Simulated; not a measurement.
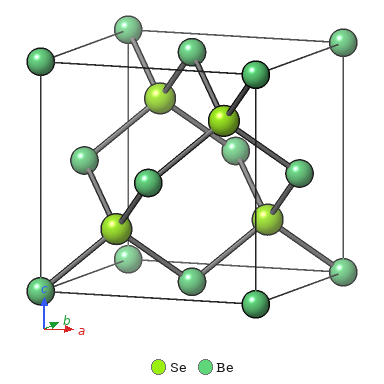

System: BeSe, space group F-43m (No. 216). The picture shows the conventional cell.

Structure:
```yaml
crystal:
  lattice:
    - [0.00000, 2.53500, 2.53500]
    - [2.53500, 0.00000, 2.53500]
    - [2.53500, 2.53500, 0.00000]
  atoms:
    - { symbol: Se, position: [0.75000, 0.75000, 0.75000] }
    - { symbol: Be, position: [0.00000, 0.00000, 0.00000] }
```

Computed with an electronic-structure code: plane-wave DFT, no spin polarisation; energies at scaled volumes of the given cell, shape and fractions fixed, counted from the fit's minimum, third-order Birch-Murnaghan fit. Level: HSE06.

- k mesh: 6×6×6
- occupations: Fermi–Dirac
- smearing width: 0.05 eV
- potentials: built-in PAW
- wave cutoff: 420 eV
- density cutoff: 1680 eV

What does the calculation give for the energy and pressure against volume? The volume takes the values 15.31, 15.64, 15.96, 16.29, 16.62, 16.94, 17.27 Å³/atom.

A third-order Birch–Murnaghan fit gives V0 = 17.05 Å³/atom, B0 = 80.9 GPa and B′ = 3.8. The energy is 52.95 meV/atom at volume 15.31 Å³/atom and 0.70 meV/atom at 17.27 Å³/atom; the lowest computed point is at volume 16.94 Å³/atom (0.17 meV/atom). The pressure falls from 10.67 GPa at volume 15.31 Å³/atom to −1.00 GPa at 17.27 Å³/atom, and changes sign near 17.05 Å³/atom.

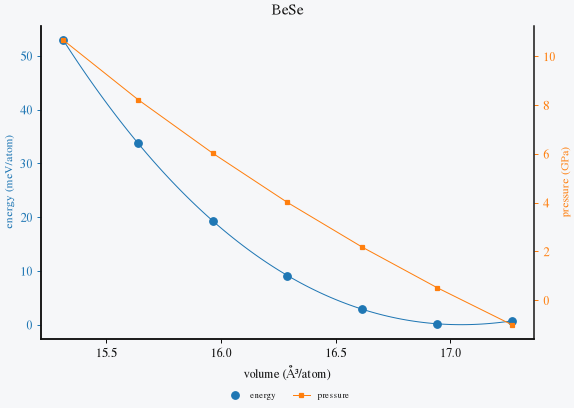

Run time: the HSE06 equation of state behind this (2 atoms in its input) took 86 s (wall time) on 2 threads of AMD EPYC 7R13 (Zen 3). The host was shared, so the time is rough. The program was a development build.
